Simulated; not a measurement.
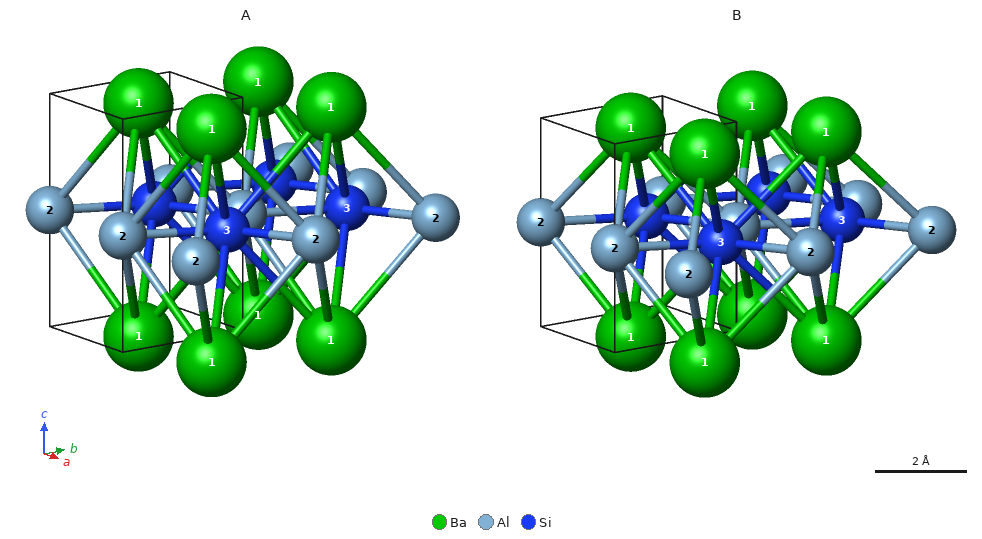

Two geometries of crystalline BaAlSi (a generated structure, set up in P-6m2), drawn at one scale. One is the start of a relaxation, the other its converged end. A ball-and-stick model of the cell of the calculation, repeated 2 × 2 × 1 with one cell outlined, seen slightly off an axis.

Method: DFT r2SCAN, scalar-relativistic, plane waves, PAW. (plane-wave cutoff 500 eV; k-point mesh 12 × 12 × 10; occupations gaussian; smearing width 0.1 eV; no spin polarisation; cell and atoms relaxed; force threshold 0.01 eV/Å; at most 60 steps)

### Which geometry has the lower energy?

Structure A is the relaxed one. Case: Ca → Ba, Ga → Al on all its sites, cell and atoms relaxed. No atom moves by more than 0.005 Å relative to the cell. The volume changes by +8.6 %, with a = b 4.366 → 4.306 Å (−1.4 %), c 4.660 → 5.204 Å (+11.7 %). Among the contacts that change: Ba1–Si3 3.433 → 3.599 Å, Ba1–Al2 3.433 → 3.599 Å, Al2–Si3 2.521 → 2.486 Å. The space group stays P-6m2 (No. 187). The energy falls by 79.2 meV per atom in 3 accepted moves (4 points after the start). All forces vanish by symmetry, so only the cell relaxes. Pressure: 3.92 GPa at the start and 0.07 GPa at the end. At 1 point the geometry stayed and the basis and grid were re-selected for the new cell (energy shift of 0.1 meV per atom at most each time).

Run time: the r2SCAN cell relaxation behind this (3 atoms in its input) needed 70 s (wall time) on one thread (processor not recorded). The command was `dft run input.yaml --threads 1 --pin off --max-ram 1331MiB --backend cpu --events-out ev --progress --plain --runs-dir out`. The program was a development build.
